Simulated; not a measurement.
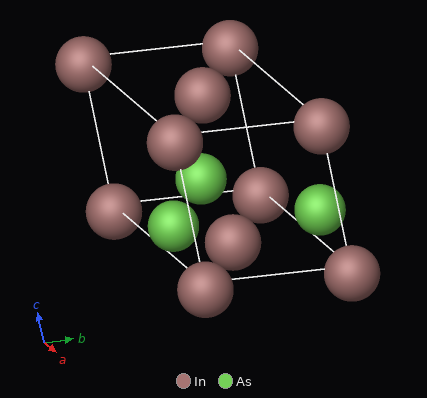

A spheres-only rendering, viewed slightly off an axis. One conventional unit cell is framed, with atoms on its boundary repeated.

Q: Find the formula by counting the atoms in the cell.

A: InAs. The cell holds 2 In, 2 As, counting shared atoms by their share.

Q: Which Bravais lattice does it have?

A: Base-centred monoclinic.

Q: Space group?

A: Cm (No. 8).

Source of the structure: a structure as deposited in the Crystallography Open Database. The cell was then strained or its atoms displaced on purpose. A calculation with the program used it as input.

At this level of theory the run's own cell isn't at rest (force components up to 1.2 eV/Å), so its distances can differ from those at equilibrium, the more so the softer the solid.

The r2SCAN single point behind this (2 atoms in its input) needed 1.8 min on one thread of Intel Xeon at 2.5 GHz (Skylake/Cascade Lake), with a peak memory of 0.75 GiB. The host was shared, and the program was a development build.
